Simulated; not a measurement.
GdScSi

The calculation's input:

```
crystal:
  lattice:
    - [2.1124796636, 2.1124796636, -7.8037002674]
    - [0.0, -8.4499186544, 0.0]
    - [-8.4499186544, 0.0, 0.0]
  atoms:
    - { symbol: Gd, position: [0.6445389687, 0.1611347422, 0.1611347422], spin: 7.93 }
    - { symbol: Gd, position: [0.6445389687, 0.1611347422, 0.6611347422], spin: 7.93 }
    - { symbol: Gd, position: [0.6445389687, 0.6611347422, 0.1611347422], spin: 7.93 }
    - { symbol: Gd, position: [0.6445389687, 0.6611347422, 0.6611347422], spin: 7.93 }
    - { symbol: Gd, position: [0.3554610313, 0.3388652578, 0.3388652578], spin: 7.93 }
    - { symbol: Gd, position: [0.3554610313, 0.3388652578, 0.8388652578], spin: 7.93 }
    - { symbol: Gd, position: [0.3554610313, 0.8388652578, 0.3388652578], spin: 7.93 }
    - { symbol: Gd, position: [0.3554610313, 0.8388652578, 0.8388652578], spin: 7.93 }
    - { symbol: Sc, position: [0.0, 0.5, 0.25], spin: 0.18 }
    - { symbol: Sc, position: [0.0, 0.5, 0.75], spin: 0.18 }
    - { symbol: Sc, position: [0.0, 1.0, 0.25], spin: 0.18 }
    - { symbol: Sc, position: [0.0, 1.0, 0.75], spin: 0.18 }
    - { symbol: Sc, position: [0.0, 0.25, 0.5], spin: 0.18 }
    - { symbol: Sc, position: [0.0, 0.25, 1.0], spin: 0.18 }
    - { symbol: Sc, position: [0.0, 0.75, 0.5], spin: 0.18 }
    - { symbol: Sc, position: [0.0, 0.75, 1.0], spin: 0.18 }
    - { symbol: Si, position: [0.24965882, 0.062414705, 0.062414705] }
    - { symbol: Si, position: [0.24965882, 0.062414705, 0.562414705] }
    - { symbol: Si, position: [0.24965882, 0.562414705, 0.062414705] }
    - { symbol: Si, position: [0.24965882, 0.562414705, 0.562414705] }
    - { symbol: Si, position: [0.75034118, 0.437585295, 0.437585295] }
    - { symbol: Si, position: [0.75034118, 0.437585295, 0.937585295] }
    - { symbol: Si, position: [0.75034118, 0.937585295, 0.437585295] }
    - { symbol: Si, position: [0.75034118, 0.937585295, 0.937585295] }
basis:
  ecutwfc: 420
  xc_grid: 2
kpoints:
  mp_grid: { grid: [3, 3, 3], shift: [0.0, 0.0, 0.0] }
hamiltonian:
  xc: pbe
scf:
  occupations: { method: gaussian, width: 0.05 }
  lower_state_search: "off"
output:
  forces: true
  stress: true
  eigenvalues: true
  populations: true
  write_density: true
  write_potential: true
  elf: true
  volumetric_format: npy
magnetization:
  spin_polarized: true
```

Command:

```sh
dft run input.yaml --threads 8 --pin off --max-ram 14336MiB --backend cpu --events-out ev --progress --plain --runs-dir out
```

Space group I4/mmm; a structure from a database of computed crystals, not necessarily the ambient phase; spin-polarised.

Method: DFT PBE, scalar-relativistic, plane waves, PAW.

Core electrons are frozen (PAW), and the valence fields are smoothed inside the atomic spheres.

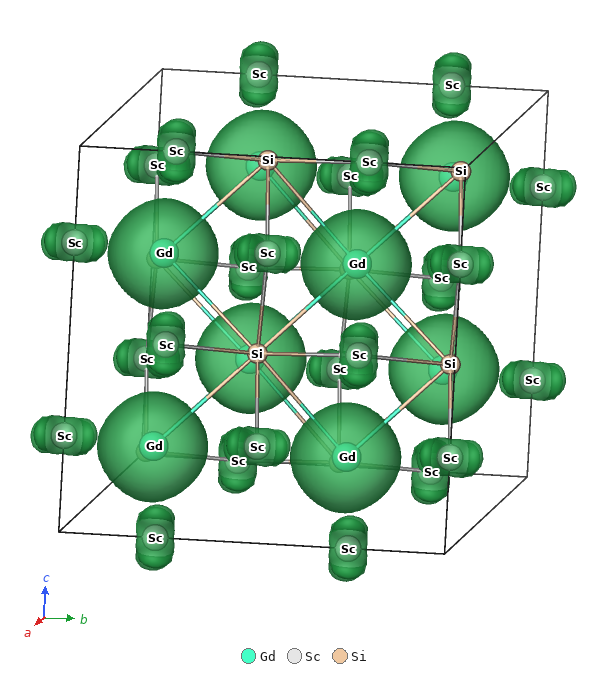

Figure 1. Isosurfaces of the magnetisation density (up minus down) at +0.04 (green) and −0.04 e/Å³ (red), seen slightly off an axis. Sticks mark near contacts.

Question: Which atoms carry the moments, and with what signs?

Answer: The spin density sits on Gd: +7.2 μB (×8) in one cell of 24 atoms, with smaller moments on other sites: Sc (up to +0.13 μB) and Si (up to −0.05 μB): parallel moments (a ferromagnetic arrangement) in this solution. The cell of the calculation (24 atoms) carries 62.7 μB of net spin moment. Only one sign reaches the isovalue.

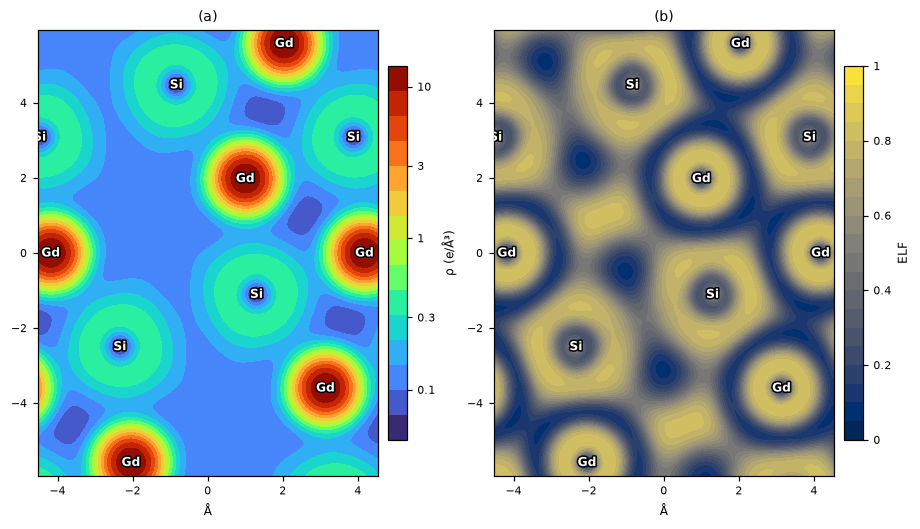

Figure 2. (a) valence electron density; (b) electron localisation function on the (011̄) plane of the calculation cell.

Question: Read the bonding off the picture.

Answer: The plane passes through Gd and Si nuclei.
Gd–Si (3.08 Å): ρ at the midpoint is about 0.19 e/Å³; the ELF peaks at about 0.80 in the valence shell of Si, 1.0 Å from its nucleus, and drops to about 0.15 between the two atoms.
Between the atoms the lowest density in this plane is 0.08 e/Å³.
The ELF has a maximum of about 0.85 in the space between the atoms, 2.1 Å from four Sc atoms, on no atom or two-centre bond.
The features right at Gd lie inside the PAW spheres, where the map follows smoothed inner orbitals and isn't to be read closely.

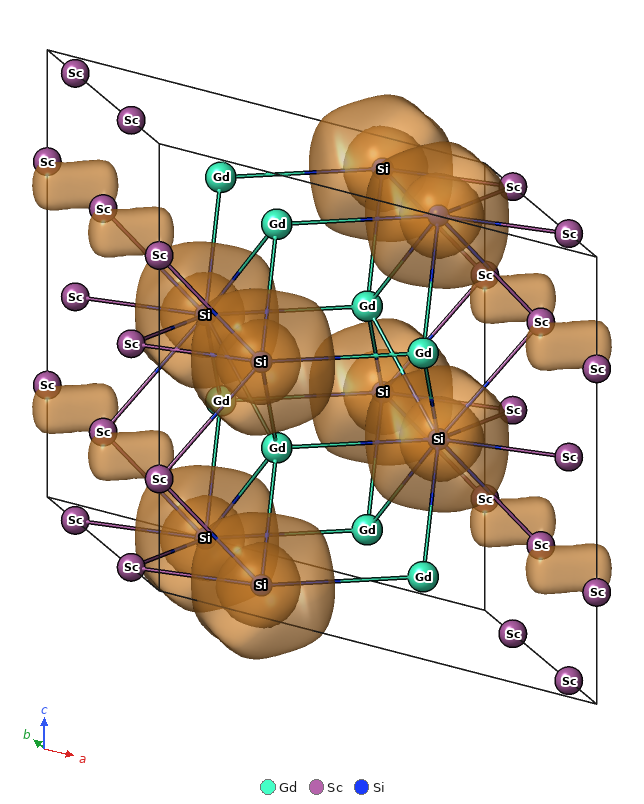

Figure 3. Isosurface of the electron localisation function at 0.7 (orange), seen slightly off an axis. Core shells and regions of very low density are left out. Sticks mark near contacts.

Question: What do the ELF domains correspond to?

Answer: At this value the surface marks out eight regions wrapped around Si (the valence shell of each) and four pockets between the atoms, centred on no nucleus (multi-centre or interstitial), counted in one cell of 24 atoms. Any copies at cell faces, edges or corners count once. Along the contacts the grid gives the following. Sc–Si (2.87 Å): the ELF peaks at about 0.80 in the valence shell of Si, 1.0 Å from its nucleus, and is about 0.50 at the midpoint.

Question: Metal or insulator at this level of theory?

Answer: It has no gap at the Fermi level at this level of theory.

Time and hardware: the PBE single point behind this (24 atoms in its input) took 48 s of wall time on 8 threads of Arm Neoverse V2, with a peak memory of 5.1 GiB. The host was shared, and the program was a development build.
